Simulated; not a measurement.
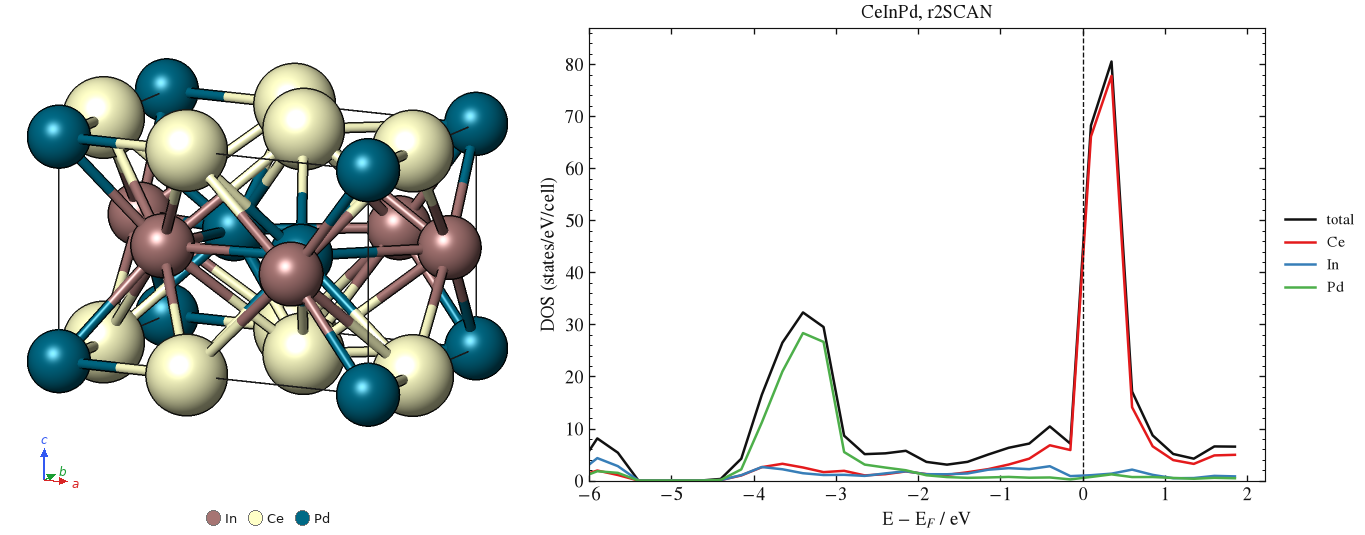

Density of states of CeInPd, space group P-62m, 9 atoms in the cell, beside the structure. Level of theory: DFT with r2SCAN, PAW plane waves, no spin polarisation, 4×4×6 k mesh, 500 eV cutoff. Energies are counted from the Fermi level. The partial curves are projected on Löwdin-orthogonalised atomic shells.

It is a metal. The density of states at the Fermi level isn't well fixed here: it changes fast, and within 0.3 eV it runs from 7.1 to 78 per eV and cell. The tallest peak in the window is at 0.3 eV; by projected weight it is Ce almost alone.

The run has no spin polarisation, and a density of states this high at the Fermi level may favour a magnetic state.

Timing: the run behind this (9 atoms in its input) took 8.3 min (wall time) on one thread (processor not recorded). The program was a development build.
